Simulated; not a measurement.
**Band-structure calculation, with input and output: CoSi**

- system: CoSi (P2₁3, 8 atoms in the cell)
- method: DFT PBE, scalar-relativistic, plane waves, PAW, no spin polarisation

The structure derives from an entry of the Crystallography Open Database. Figures and captions count atoms from 1; the log counts them from 0 in places.

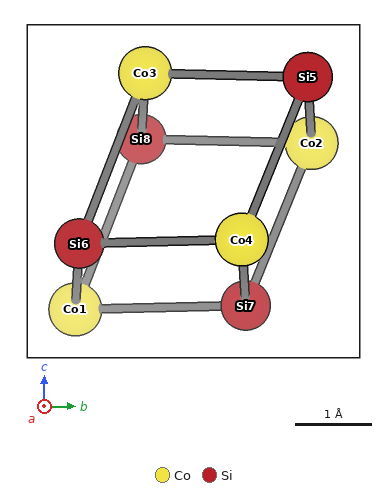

The input geometry (ball-and-stick view of the cell of the calculation, along the a axis; atoms are numbered from 1 in the order of the input).

Key numbers:

```tsv
quantity	value
outcome	converged
space group (tolerance 0.01 Å)	P2₁3 (198)
electrons treated	84
free energy	−23052.6933 eV
Fermi energy	16.707 eV
gap on the k-point mesh	none (metallic)
pressure	−0.03 GPa
largest force (length of the vector)	0.002 eV/Å
hardware	2 threads of Intel Xeon @ 2.50GHz (Skylake/Cascade Lake), 189 GiB of memory available, shared host
wall time	4.2 min (CPU time 8.1 min)
peak memory	0.67 GiB
```

Remarks:

The run has no spin polarisation, so a magnetic state may lie lower.

Input:
```yaml
crystal:
  lattice:
    - [4.4308490603, 0.0, 0.0]
    - [0.0, 4.4308490603, 0.0]
    - [0.0, 0.0, 4.4308490603]
  atoms:
    - { symbol: Co, position: [0.1450189116, 0.1450189116, 0.1450189116] }
    - { symbol: Co, position: [0.3549810884, 0.8549810884, 0.6450189116] }
    - { symbol: Co, position: [0.6450189116, 0.3549810884, 0.8549810884] }
    - { symbol: Co, position: [0.8549810884, 0.6450189116, 0.3549810884] }
    - { symbol: Si, position: [0.8431597103, 0.8431597103, 0.8431597103] }
    - { symbol: Si, position: [0.6568402897, 0.1568402897, 0.3431597103] }
    - { symbol: Si, position: [0.3431597103, 0.6568402897, 0.1568402897] }
    - { symbol: Si, position: [0.1568402897, 0.3431597103, 0.6568402897] }
basis:
  ecutwfc: 420
kpoints:
  mp_grid: { grid: [8, 8, 8] }
  band_path:
    path:
      - [[0.0, 0.0, 0.0], [0.0, 0.5, 0.0], [0.5, 0.5, 0.0], [0.0, 0.0, 0.0], [0.5, 0.5, 0.5], [0.0, 0.5, 0.0]]
      - [[0.5, 0.5, 0.5], [0.5, 0.5, 0.0], [0.5, 0.0, 0.0]]
    npoints: 14
hamiltonian:
  xc: pbe
scf:
  occupations: { method: gaussian, width: 0.1 }
  n_extra_bands: 20
output:
  forces: true
  stress: true
  eigenvalues: true
  populations: true
  dos: { projected: true, de: 0.02, nscf_kmesh: { grid: [12, 12, 12] } }
  bader: true
  write_density: true
  write_potential: true
  elf: true
  volumetric_format: npy
```

Run as:
```bash
dft run input.yaml --threads 2 --pin off --max-ram 5120MiB --backend cpu --events-out ev --progress --plain --runs-dir out
```

What the program printed:
```
scf.n_extra_bands = 20 over 42 filled bands (N_el = 84.0): the run solves 62 bands
Engine: dft, x86_64-unknown-linux-gnu
Pseudopotentials: kind: paw
Pseudopotential: Co, paw, valence charge 17, recommended cutoff 420 eV (normal), Co.paw
Pseudopotential: Si, paw, valence charge 4, recommended cutoff 420 eV (normal), Si.paw
Functional definition: PBE
  parameter kappa = 0.804
  parameter beta = 0.06672455060314922
  exchange = pbe_x(kappa = kappa, mu = beta*pi^2/3)
  correlation = pbe_c(beta = beta)
Crystal: 8 atoms, lattice volume = 86.988 Å³
Basis set: ecut = 420 eV, 1743 PW (Γ), exchange–correlation on 60×60×60 points (8 copies of the dense FFT grid, shifted against one another)
Bands: 62, of which v1, the nominal top of the filled ones, is band 42 counted from 1 (41 counted from 0)
Symmetry: 12 space group operations
Space group: P213 (ITA 198), of the structure as read, at distance tolerance 4.4e-5 Å
k-points: 45 of 512 (time reversal used)
Non-local potential: Co, projectors of the file, l = 0: 3, l = 1: 2, l = 2: 3, l = 3: 1
Non-local potential: Si, projectors of the file, l = 0: 2, l = 1: 2, l = 2: 2
PAW form: soft (Blöchl's): semilocal exchange-correlation on the pseudo side does not see the compensation charge
PAW one-centre angular grid: Co, 590 points (default); XC on 64 Gauss nodes
PAW one-centre angular grid: Si, 110 points (default); XC on 64 Gauss nodes
Initial density: superposition of atomic densities (neutral atoms: chi_scale 0, normalization atom), corrected by the library's trained network
Initial wavefunctions: pseudopotential atomic-orbital guess
Functional: x = pbe(κ = 0.804, μ = 0.2195149727645171), c = pbe(β = 0.06672455060314922)
SCF iter   1: F=—  HF=-23052.696490 eV  |F-HF|=—  |Δ(HF+E_count)|=         —  Δρ=6.96e-3  dr2=8.74e-3  ethr=1.77e-3  ⟨swp⟩=5.1  Hψ=10876  notcnv=0  defer=267
preconditioner: auto → Resta (q_TF=auto, 2.712 Å⁻¹)  ε∞=9.3  [insulator: Δε(μ)=0.139 eV  Ē_g=9.939 eV  σ=0.100 eV  W_gap=0.51  n_scr=26 (ndim 8)  ℏωp=28.7 eV  f_vac=0.000  D(μ)=1.26/eV (n_scr^D=6)  ε∞_Penn≈9.3]
SCF iter   2: F=—  HF=-23052.693204 eV  |F-HF|=—  |Δ(HF+E_count)|=   3.29e-3  Δρ=2.91e-3  dr2=1.87e-3  ethr=1.04e-5  ⟨swp⟩=2.1  Hψ=4312  notcnv=0  defer=308
SCF iter   3: F=—  HF=-23052.692984 eV  |F-HF|=—  |Δ(HF+E_count)|=   2.21e-4  Δρ=7.18e-4  dr2=1.61e-4  ethr=2.23e-6  ⟨swp⟩=2.4  Hψ=3340  notcnv=0  defer=308
SCF iter   4: F=—  HF=-23052.693011 eV  |F-HF|=—  |Δ(HF+E_count)|=   2.68e-5  Δρ=2.23e-4  dr2=1.72e-5  ethr=1.92e-7  ⟨swp⟩=2.4  Hψ=3423  notcnv=0  defer=308
SCF iter   5: F=—  HF=-23052.693258 eV  |F-HF|=—  |Δ(HF+E_count)|=   2.47e-4  Δρ=3.14e-5  dr2=5.79e-7  ethr=2.05e-8  ⟨swp⟩=2.1  Hψ=2806  notcnv=0  defer=308
SCF iter   6: F=-23052.693258 eV  HF=-23052.693258 eV  |F-HF|=2.52e-8  |Δ(HF+E_count)|=   3.61e-8  Δρ=8.24e-6  dr2=4.23e-8  ethr=1.19e-10  ⟨swp⟩=14.0  Hψ=19196  notcnv=0
SCF 1 converged in 6 iterations: F = -23052.693258 eV  dr2 = 4.23e-8
  greatest PAW one-centre occupation: 1.000 electrons in one spin orbital (limit 2), on the Co atom at site 1 (counted from 0), in its partial waves of l = 1
```

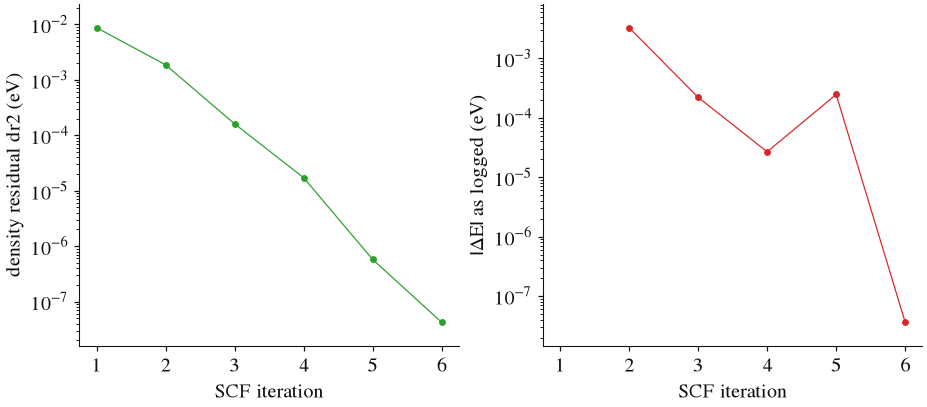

Convergence of the self-consistent field: density residual dr2 and size of the energy change against the SCF iteration. The residual falls at every step.

```
NSCF: frozen V_eff on 100 k-points
NSCF: frozen V_eff on 119 k-points
SCF converged after 6 iterations
Free energy (F): -23052.693258 eV
Harris-Foulkes:  -23052.693258 eV  (|F-HF|=2.52e-8)
Internal energy: -23052.686484 eV  (E = F + TS)
E sigma→0 (E₀):  -23052.689871 eV
Entropy (-TS):   -0.006773 eV (-0.847 meV/atom)
Fermi energy:    16.707440 eV
--- Per-component energies (eV) ---
  E_band       = -946.191589
  E_kinetic    = 2010.699505
  E_local      = -14209.065698  (includes V_loc(G=0)·N_el)
  E_nonlocal   = 1921.061803
  E_hartree    = 6167.399454
  E_xc         = -869.674151
  E_vxc        = -1025.576218  (∫ρ·V_xc dr)
  E_paw        = -8118.541413  (= ΣΔE_a)
  E_vpaw       = -1978.135614  (= ΣTr[D̂ρ^β])
  E_aug_tail   = 0.000354  (compensation charges beyond the density's cutoff)
  E_ewald      = -9954.566338
  E_smearing   = -0.006773  (= −TS)
  E_closure    = -0.000000  (closes the sum)
  Σ components = -23052.693258   (vs F -23052.693258, Δ=0.00e0)
--- Forces (eV/Å), atoms counted from 1 ---
  atom   1  Co    -0.00029801    -0.00029801    -0.00029801
  atom   2  Co     0.00029801     0.00029801    -0.00029801
  atom   3  Co    -0.00029801     0.00029801     0.00029801
  atom   4  Co     0.00029801    -0.00029801     0.00029801
  atom   5  Si     0.00098075     0.00098075     0.00098075
  atom   6  Si    -0.00098075    -0.00098075     0.00098075
  atom   7  Si     0.00098075    -0.00098075    -0.00098075
  atom   8  Si    -0.00098075     0.00098075    -0.00098075
  max |Σ_I F_I| component: 1.01e-16 eV/Å
--- Stress (GPa, compression-positive) ---
       -0.032799      -0.000000       0.000000
       -0.000000      -0.032799       0.000000
        0.000000       0.000000      -0.032799
  P = ⅓ Tr σ = -0.0328 GPa (-0.328 kbar)
--- Band table (eV; the first three rows and the last of 45) ---
  k-point 0: bands = ["-78.1341", "-78.1225", "-78.1225", "-78.1225", "-41.5136", "-41.5136", "-41.5136", "-41.4724", "-41.4454", "-41.4454", "-41.4454", "-41.4088", "-41.4088", "-41.3934", "-41.3934", "-41.3934", "2.9787", "8.4854", "8.4854", "8.4854", "11.1713", "11.1713", "11.1713", "12.9098", "12.9098", "12.9098", "13.5635", "13.6033", "13.6033", "13.9573", "13.9573", "13.9573", "14.3804", "14.3804", "14.3804", "15.7786", "15.7786", "15.7786", "15.9127", "15.9127", "16.6868", "16.6868", "16.6868", "19.1884", "19.1884", "19.1884", "19.6009", "19.6009", "20.2562", "20.2562", "20.2562", "21.5206", "22.7554", "22.7554", "22.7554", "25.0067", "25.0067", "25.0067", "26.0987", "26.8612", "26.8612", "26.8612"]
  k-point 1: bands = ["-78.1337", "-78.1238", "-78.1223", "-78.1215", "-41.5173", "-41.5141", "-41.5084", "-41.4735", "-41.4513", "-41.4468", "-41.4379", "-41.4085", "-41.4073", "-41.3949", "-41.3945", "-41.3926", "3.0954", "7.6913", "8.5598", "9.0545", "10.7376", "11.2414", "11.7648", "12.3109", "12.6549", "13.4452", "13.4705", "13.6267", "13.7882", "13.9178", "13.9580", "13.9685", "14.2926", "14.3623", "14.5905", "15.6512", "15.6687", "15.8848", "15.9170", "15.9442", "16.5027", "16.6405", "16.9820", "18.6975", "18.8405", "19.1388", "19.2264", "19.8678", "20.4365", "20.4686", "20.6704", "21.9546", "21.9911", "23.1958", "23.7955", "24.3356", "24.3929", "24.6858", "25.9385", "27.0606", "27.6422", "27.7661"]
  k-point 2: bands = ["-78.1327", "-78.1254", "-78.1220", "-78.1211", "-41.5194", "-41.5156", "-41.5021", "-41.4769", "-41.4552", "-41.4502", "-41.4295", "-41.4076", "-41.4038", "-41.3976", "-41.3968", "-41.3928", "3.4420", "6.7074", "8.7769", "9.5060", "10.5446", "11.3958", "11.7082", "12.2099", "12.4204", "13.1295", "13.6867", "13.6988", "13.8938", "13.9770", "14.0161", "14.0713", "14.2764", "14.4076", "14.7313", "15.3813", "15.6144", "15.8084", "15.9345", "16.0330", "16.3775", "16.5096", "17.4280", "18.3626", "18.3809", "18.6071", "19.1017", "20.1960", "20.6742", "20.7229", "21.3449", "22.0417", "22.5121", "23.2249", "23.3571", "23.7114", "24.4332", "25.6940", "26.0195", "27.2181", "28.3732", "28.9847"]
  k-point 44: bands = ["-78.1253", "-78.1253", "-78.1253", "-78.1253", "-41.5069", "-41.5069", "-41.5069", "-41.5069", "-41.4376", "-41.4376", "-41.4376", "-41.4376", "-41.3927", "-41.3927", "-41.3927", "-41.3927", "7.2288", "7.2288", "7.2288", "7.2288", "9.7155", "9.7155", "9.7155", "9.7155", "13.6550", "13.6550", "13.6550", "13.6550", "13.8653", "13.8653", "13.8653", "13.8653", "15.3583", "15.3583", "15.3583", "15.3583", "15.4691", "15.4691", "15.4691", "15.4691", "16.4725", "16.4725", "16.4725", "16.4725", "22.0734", "22.0734", "22.0734", "22.0734", "22.4483", "22.4483", "22.4483", "22.4483", "24.4676", "24.4676", "24.4676", "24.4676", "26.0372", "26.0372", "26.0372", "26.0372", "26.3337", "26.3337"]
--- Löwdin populations: 8 sites ---
  site symbol       q [e]
     0     Co     16.6331
     1     Co     16.6331
     2     Co     16.6331
     3     Co     16.6331
     4     Si      4.0957
     5     Si      4.0957
     6     Si      4.0957
     7     Si      4.0957
  spilling = 0.012915 (of n_electrons = 84.000000)
--- Bader charges: 8 sites ---
  site symbol  charge [e]  shift [e]
     0     Co     -0.4077     0.0018
     1     Co     -0.4077     0.0018
     2     Co     -0.4077     0.0018
     3     Co     -0.4077     0.0018
     4     Si      0.4077     0.0018
     5     Si      0.4077     0.0018
     6     Si      0.4077     0.0018
     7     Si      0.4077     0.0018
  estimated error of the sums over rays = 8.2e-4 e
```

File bader_charges.tsv:
```
# site	symbol	x_ang	y_ang	z_ang	partial_charge_e	electrons	volume_ang3	relative_density_drop	shared_charge_e	partial_wave_shift_e
# quadrature_error_electrons = 8.2e-4
0	Co	0.6426	0.6426	0.6426	-0.40767	27.40767	11.05	-	-0.40767	0.00181
1	Co	1.5729	3.7883	2.8580	-0.40768	27.40768	11.05	-	-0.40768	0.00181
2	Co	2.8580	1.5729	3.7883	-0.40767	27.40767	11.05	-	-0.40767	0.00181
3	Co	3.7883	2.8580	1.5729	-0.40767	27.40767	11.05	-	-0.40767	0.00181
4	Si	3.7359	3.7359	3.7359	0.40769	13.59231	10.69	-	0.40769	0.00181
5	Si	2.9104	0.6949	1.5205	0.40767	13.59233	10.69	-	0.40767	0.00181
6	Si	1.5205	2.9104	0.6949	0.40767	13.59233	10.69	-	0.40767	0.00181
7	Si	0.6949	1.5205	2.9104	0.40766	13.59234	10.69	-	0.40766	0.00181
```

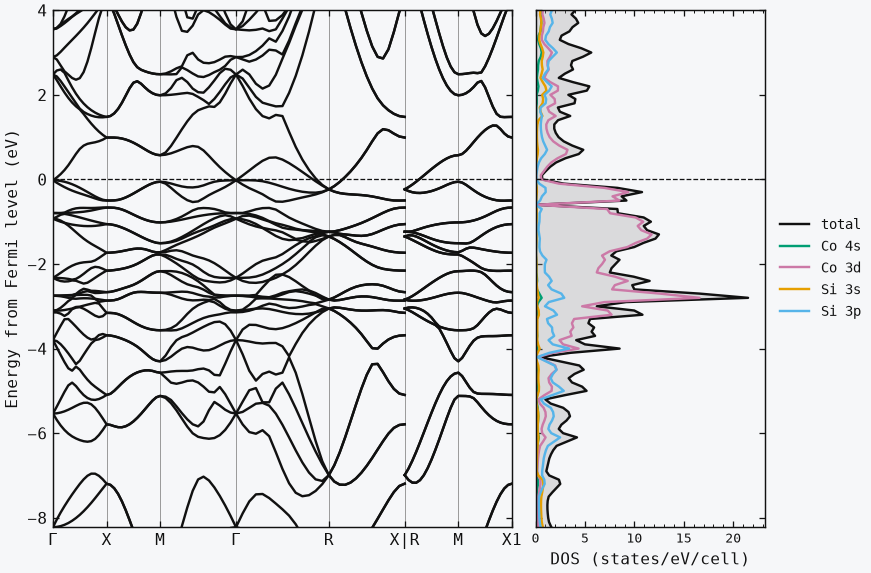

Band structure along Γ–X–M–Γ–R–X|R–M–X1 and density of states (projected on Löwdin-orthogonalised atomic shells), with energies from the Fermi level. Bands cross the Fermi level: a metal at this level of theory.

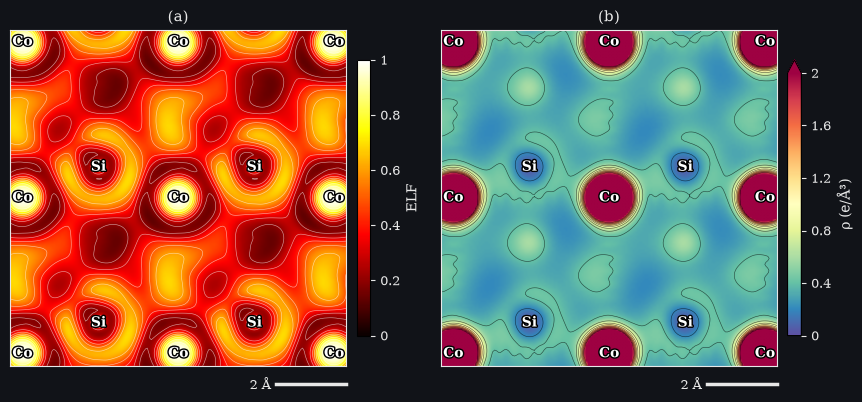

(a) electron localisation function; (b) valence pseudo-density on the (010) plane of the conventional cell. The plane passes through Co and Si nuclei. Co–Si (2.34 Å): ρ is about 0.47 e/Å³ halfway; the ELF is about 0.45 at the midpoint. Co–Si (2.43 Å): the density is about 0.41 e/Å³ at the midpoint; the ELF is about 0.50 at the midpoint. Away from the nuclei the density in this plane falls to 0.21 e/Å³ at its lowest. The strong features right at Co lie inside the PAW spheres (semicore, d or f shells) and say nothing about bonding. The fields are those of the smooth PAW valence density.

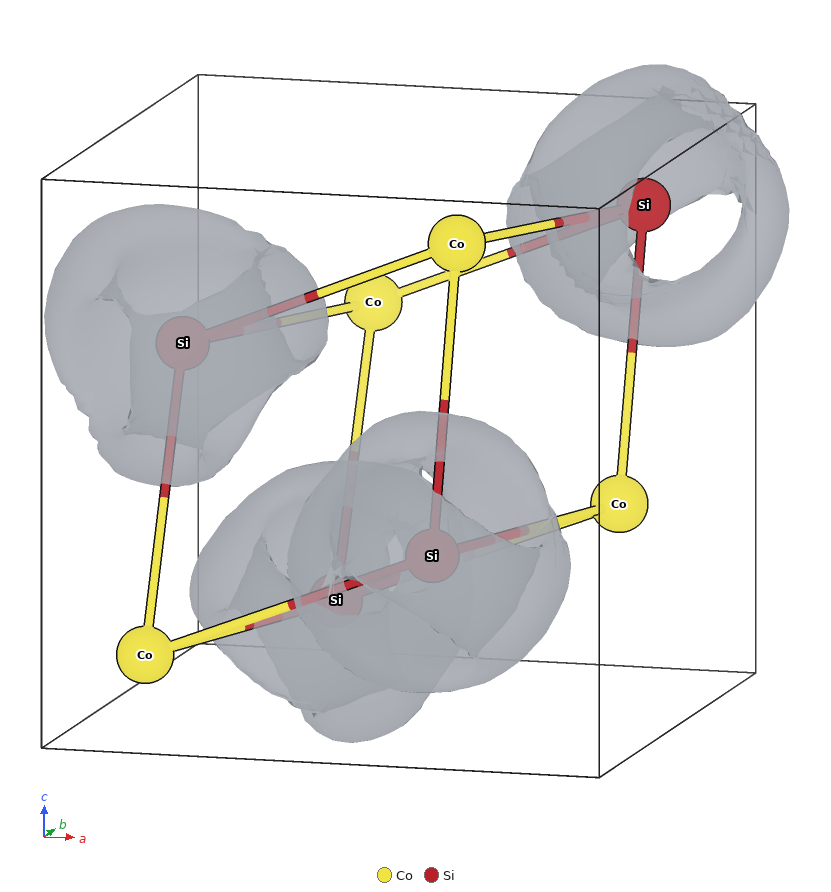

Isosurface of the electron localisation function at 0.6 (grey), seen slightly off an axis. Core shells and regions of very low density are left out. Sticks mark near contacts. The outline is the cell set on symmetry axes. Along the contacts the grid gives the following. Co–Si (2.32 Å): the ELF is about 0.45 at the midpoint. Co–Si (2.43 Å): the ELF is about 0.50 at the midpoint.
